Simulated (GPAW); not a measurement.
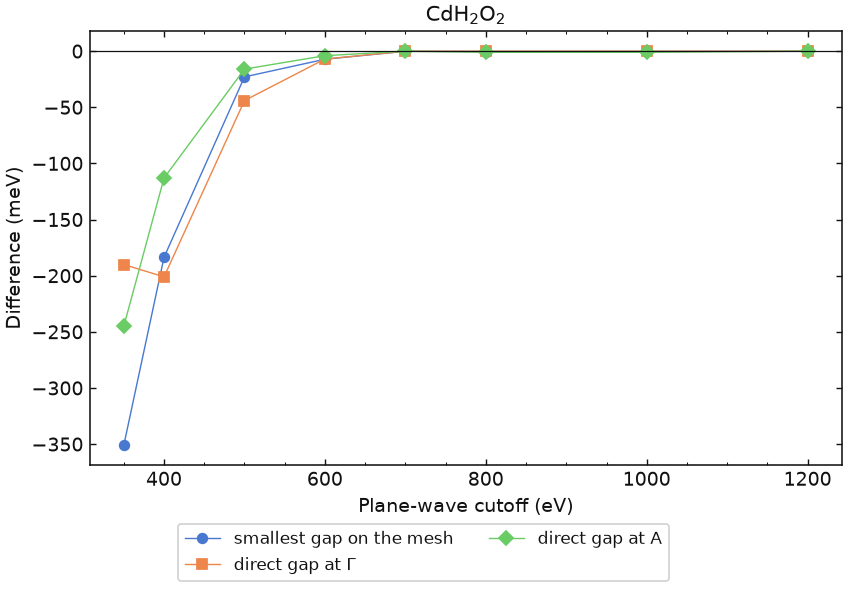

Gaps of CdH2O2, space group P-3m1, 5 atoms in the cell (a = 3.516 Å, c = 4.643 Å (hexagonal axes)) as the plane-wave cutoff is raised, all else fixed. The plot shows differences from the last run. Method: PBE, GPAW PAW data sets (gpaw-data 1.2.1), no spin polarisation, no spin-orbit coupling, 5×5×4 k mesh, Fermi-Dirac smearing of 0.05 eV (GPAW 26.7.0).

> Which plane-wave cutoff is enough for 10 meV?

The smallest gap on the mesh starts −351 meV from the last run and stays within 10 meV of it from 600 eV on. The direct gap at Γ starts −190 meV from the last run and stays within 10 meV of it from 600 eV on. The direct gap at A starts −245 meV from the last run and stays within 10 meV of it from 600 eV on. The approach isn't monotonic for the direct gap at Γ.

| plane-wave cutoff | smallest gap on the mesh (eV) | direct gap at Γ (eV) | direct gap at A (eV) |
| --- | --- | --- | --- |
| 350 eV | 1.428 | 1.898 | 4.173 |
| 400 eV | 1.595 | 1.887 | 4.305 |
| 500 eV | 1.756 | 2.044 | 4.402 |
| 600 eV | 1.772 | 2.081 | 4.414 |
| 700 eV | 1.779 | 2.088 | 4.418 |
| 800 eV | 1.778 | 2.088 | 4.417 |
| 1000 eV | 1.779 | 2.088 | 4.417 |
| 1200 eV | 1.779 | 2.088 | 4.418 |

The k mesh is coarse. LDA, GGA and most meta-GGA functionals understate gaps. The cell comes from a database of computed structures, and whether it is the stable form of this composition wasn't checked.

Run times: 8 timed runs behind this took 8.4 to 47 s of wall time each (median 19 s), on one thread of Arm Neoverse V1. The hosts were shared with other jobs, which can slow a run.
